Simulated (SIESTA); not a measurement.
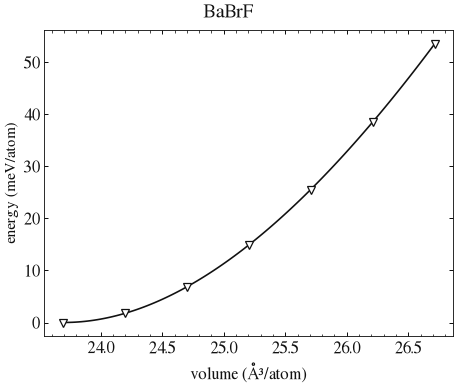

The picture above shows the energy against volume for BaBrF, space group P4/nmm (No. 129).

Structure:
```cif
data_structure
_symmetry_space_group_name_H-M 'P 1'
_symmetry_Int_Tables_number 1
_cell_length_a 4.5080
_cell_length_b 4.5080
_cell_length_c 7.4410
_cell_angle_alpha 90.000
_cell_angle_beta 90.000
_cell_angle_gamma 90.000
_cell_volume 151.22
loop_
_atom_site_label
_atom_site_type_symbol
_atom_site_fract_x
_atom_site_fract_y
_atom_site_fract_z
_atom_site_occupancy
Ba1 Ba 0.00000 0.50000 0.80890 1
Ba2 Ba 0.50000 0.00000 0.19110 1
Br1 Br 0.00000 0.50000 0.35030 1
Br2 Br 0.50000 0.00000 0.64970 1
F1 F 0.50000 0.50000 0.00000 1
F2 F 0.00000 0.00000 0.00000 1
```

Computed with SIESTA 5.4.2: DFT in numerical atomic orbitals with pseudopotentials, no spin polarisation; energies at scaled volumes of the given cell, shape and fractions fixed, counted from the fit's minimum, third-order Birch-Murnaghan fit. Level: LDA.

- k mesh: 4×4×3
- occupations: Fermi–Dirac
- smearing width: 0.05 eV
- potentials: PseudoDojo 0.4 standard, converted to PSML, two zetas on semicore shells
- program settings: basis DZP, mesh cutoff 800 Ry

This calculation gives: equilibrium volume 23.70 Å³/atom and bulk modulus 56.3 GPa.

Now the level changes from LDA to PBEsol. The second calculation uses k mesh 6×6×4. How do these quantities change?

The equilibrium volume rises from 23.70 to 24.76 Å³/atom (+4.5 %) and the bulk modulus falls from 56.3 to 48.7 GPa (−13 %).

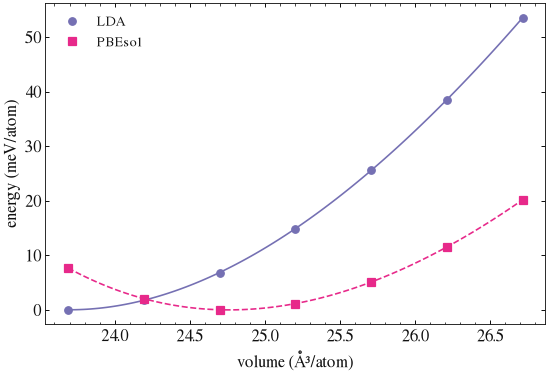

The two results together.

For LDA, limits of the calculation: the fit and the printed pressures may not fully agree, or the minimum may lie near the end of the range; mulliken charges of long orbitals; the atomic fractions, and in a volume scan the shape, are frozen while scaling, which makes layered, chain and framework solids too stiff.

For PBEsol, limits of the calculation: mulliken charges of long orbitals; the atomic fractions, and in a volume scan the shape, are frozen while scaling, which makes layered, chain and framework solids too stiff.

V0 and the bulk modulus come from third-order Birch–Murnaghan fits.

Wall-clock times with 6 atoms in the input: LDA single point (7 runs), 65 to 71 s each; PBEsol single point (7 runs), 74 to 84 s each; LDA equation of state, 8 min; PBEsol equation of state, 9.2 min. They ran on one thread of Intel Xeon 6975P-C (Granite Rapids). The times give a sense of scale, and aren't a controlled comparison. The hosts were shared with other jobs.
